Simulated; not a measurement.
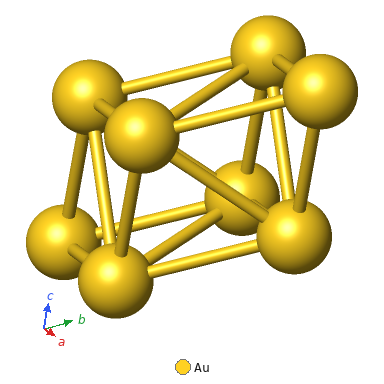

System: Au, space group Fm-3m (No. 225). The picture shows the cell.

Starting cell:
```
CELL_PARAMETERS angstrom
0.00000 2.07904 2.07904
2.07904 0.00000 2.07904
2.07904 2.07904 0.00000
ATOMIC_POSITIONS crystal
Au 0.00000 0.00000 0.00000
```

Method: biaxial strain in the xy plane and strain along z of a crystal, fractional coordinates fixed, by plane-wave density functional theory with PAW datasets, free energies less that of the undisturbed cell, pressure positive in compression. Level: PBE, no spin polarisation.

| setting | value |
| --- | --- |
| wave cutoff | 420 eV |
| k mesh | 24×24×24 |
| occupations | Gaussian |
| smearing width | 0.15 eV |
| k shift | (0, 0, 0) (mesh steps) |
| start | relaxed |

What does the calculation give for the map of the energy change and pressure over strain zz and strain xx = yy? The grid: strain zz −0.03, −0.015, 0, 0.015, 0.03 ; strain xx = yy −0.03, −0.015, 0, 0.015, 0.03.

At the origin the energy is lower than all eight neighbouring grid points, so a minimum lies at or close to the given structure. The energy change is least, 0.00 meV/atom, at strain zz of 0 and strain xx = yy of 0, and largest, 73.54 meV/atom, at strain zz of −0.03 and strain xx = yy of −0.03. Near the origin the softest direction lies along strain zz, turned by about 26° so that strain xx = yy takes the opposite sign; the curvature across the valley is 20.2 times that along it. The pressure is least, −9.54 GPa, at strain zz of 0.03 and strain xx = yy of 0.03, and largest, 16.68 GPa, at strain zz of −0.03 and strain xx = yy of −0.03.

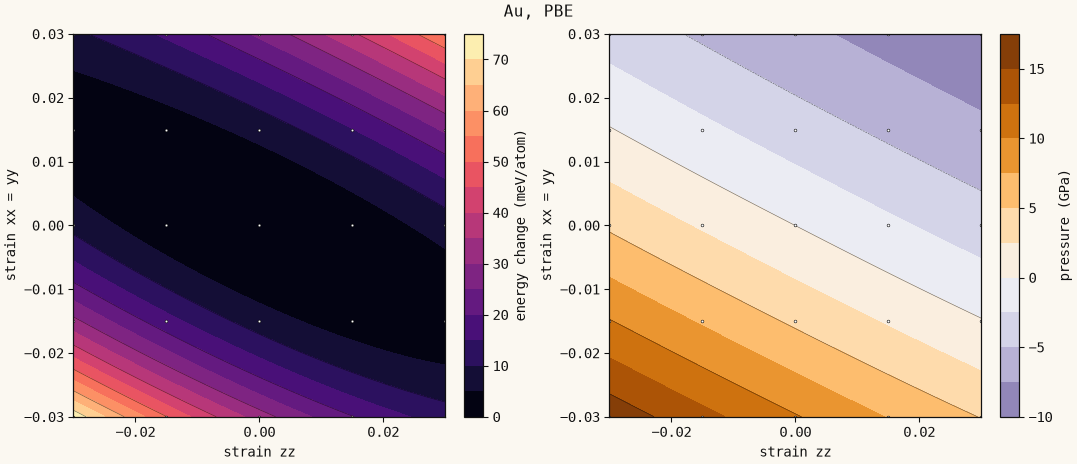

Cost: 25 of the runs behind this (PBE single point) needed 2.4 to 9.7 s of wall time each (median 6.7 s), on 2 threads of Intel Xeon Platinum 8259CL (Skylake/Cascade Lake). Launch command: `dft run input.yaml --threads 2 --pin off --max-ram 5120MiB --backend cpu --events-out ev --progress --plain --runs-dir out`. The hosts were shared with other jobs. The program was a development build.
